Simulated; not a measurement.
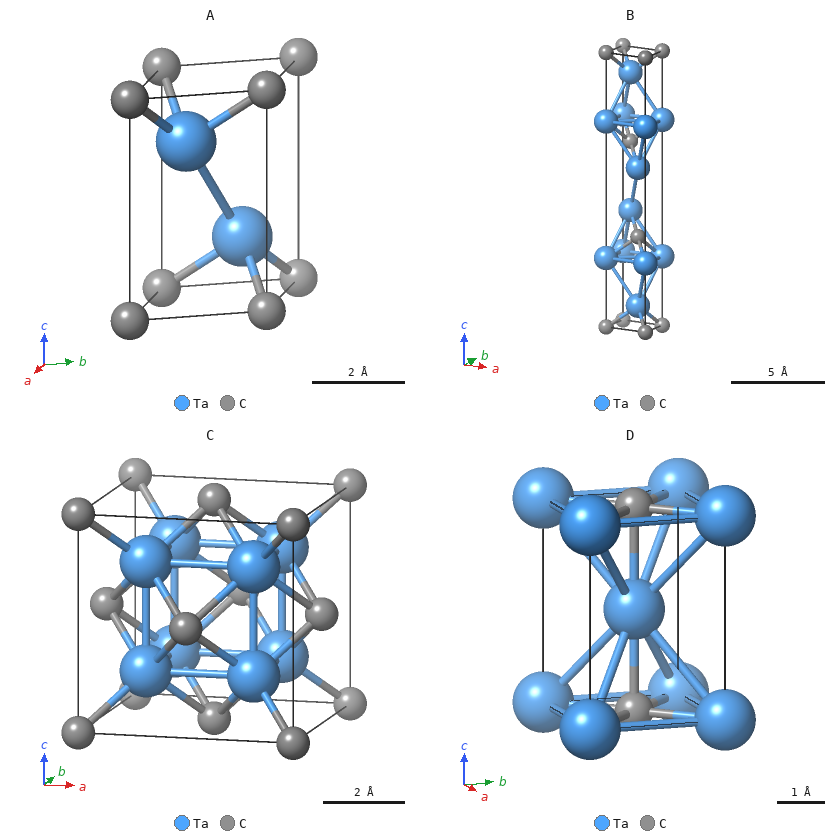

Four structures of Ta$_{2}$C, each relaxed to rest (conventional cells in solid outline, small ones repeated, each panel with its own scale). Method: DFT PBE, scalar-relativistic, plane waves, PAW, without spin polarisation.

Name the structure in each panel.

A: 3 atoms a cell on a primitive hexagonal lattice, P-3m1; B: 9 atoms a cell on a rhombohedral (trigonal R) lattice, R-3m; C: antifluorite, Fm-3m; D: 3 atoms a cell on a primitive tetragonal lattice, P4/mmm.

Which of these is lowest in energy, and how far above it do the others lie?

A, then B (+146 meV/atom), D (+257 meV/atom) and C (+1032 meV/atom), energies at zero smearing.

Collect the results in a table.

| panel | structure | E − E(lowest) (meV/atom) | volume (Å³/atom) | gap (eV) |
| --- | --- | --- | --- | --- |
| A | P-3m1 | 0 | 14.0 | metal |
| B | R-3m | 146 | 14.1 | metal |
| D | P4/mmm | 257 | 14.1 | metal |
| C | Fm-3m | 1032 | 14.1 | metal |

Some of these may be structure types tried for this composition rather than known phases, and the most stable form need not be among them. Gaps are taken on the k-mesh, the band path or extra points of each run.

Wall time of the runs with 3 atoms in the input: PBE cell relaxation (3 runs), 20 to 78 s each; PBE single point, 45 s. They ran on one thread of various Intel Xeon processors (where recorded). Each time covers all that its run computed. Some hosts were shared with other jobs. The program was a development build.
